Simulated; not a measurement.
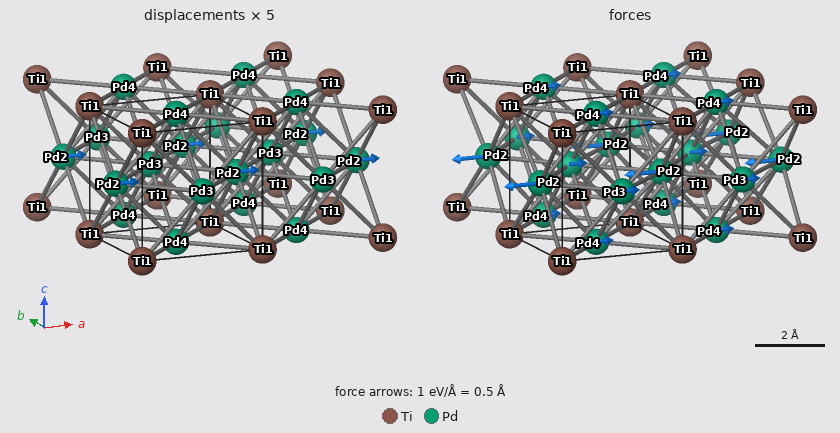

Left: crystalline TiPd$_{3}$ (set up in Pm-3m) in its unrelaxed database cell, with blue arrows for the displacements applied to it. Right: the displaced structure with the computed forces. The picture is a ball-and-stick view of the cell of the calculation, repeated 2 × 2 × 1 with one cell outlined, seen slightly off an axis.

The calculation used an electronic-structure code, DFT PBE, scalar-relativistic, plane waves, PAW. (plane-wave cutoff 420 eV; occupations gaussian; smearing width 0.1 eV; no spin polarisation) The k-mesh is chosen for each cell (12×12×12, 10×10×10).

**How do the forces relate to the distortion?**

A single atom, Pd2, is moved by 0.15 Å along +a. No relaxation follows. Some distances before and after: Pd–Pd 2.701 → 2.597 to 2.809 Å, Pd–Ti 2.701 → 2.701 to 2.705 Å. The space group (tolerance 0.01 Å) goes from Pm-3m (No. 221) to P4mm (No. 99). Pressure: 17.9 GPa before, 19.5 GPa after. The principal stresses (compression positive) are 19.6 GPa along a and 19.4 GPa across it. The largest force is 2.3 eV/Å, on Pd2, along −a. The forces mostly point back along the displacements (cosine −0.82). It is metallic before and after.

Cost: of two timed runs behind this (PBE single point; inputs of 4 atoms), the shorter took 7.3 s of wall time and the longer 17 s, on one thread (processor not recorded). The program was a development build.
